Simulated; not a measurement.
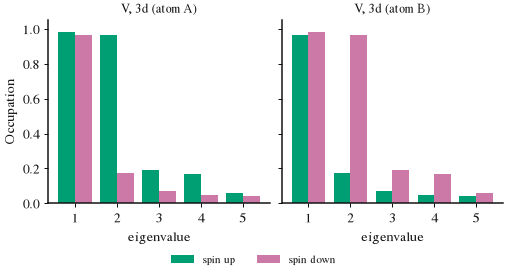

Write a caption with the findings.

Eigenvalues of the local occupation matrix of the d shell, one panel for each unlike atom (Löwdin-orthogonalised atomic projectors). System: VSe, space group P6_3/mmc (No. 194), 4 atoms in the cell, VSe type. DFT LDA+U+J, scalar-relativistic, plane waves, PAW, U = 7 eV, J = 0.9 eV on V atom 1 d; U = 7 eV, J = 0.9 eV on V atom 2 d, spin-polarised, 6×6×3 k mesh, 420 eV cutoff, Gaussian smearing of 0.05 eV.

Counting eigenvalues over 0.6 as filled, V (atom A) has 3 filled d states (d³), 2 up and 1 down; the eigenvalues sum to 3.7; V (atom B) has 3 filled d states (d³), 1 up and 2 down; the eigenvalues sum to 3.7. The small eigenvalues come from mixing with neighbours' orbitals.

Start of the run: random orbitals: harmonics, low filling. Such runs often end in metastable states, so this need not be the lowest one. The atoms aren't at rest in this cell (largest force 0.5 eV/Å), so the relaxed material can differ. The shell occupations typed at the start changed during the run. The occupations of the open shells lower the symmetry of the state. The cell is at 24 GPa in this functional.

The run behind this (4 atoms in its input) took 59 s of wall time on 2 threads of Arm Neoverse V1, with a peak memory of 0.48 GiB. Command: `dft run input.yaml --threads 2 --pin off --max-ram 3072MiB --backend cpu --events-out ev --progress --plain --runs-dir out`. The host was shared with other jobs. The program was a development build.
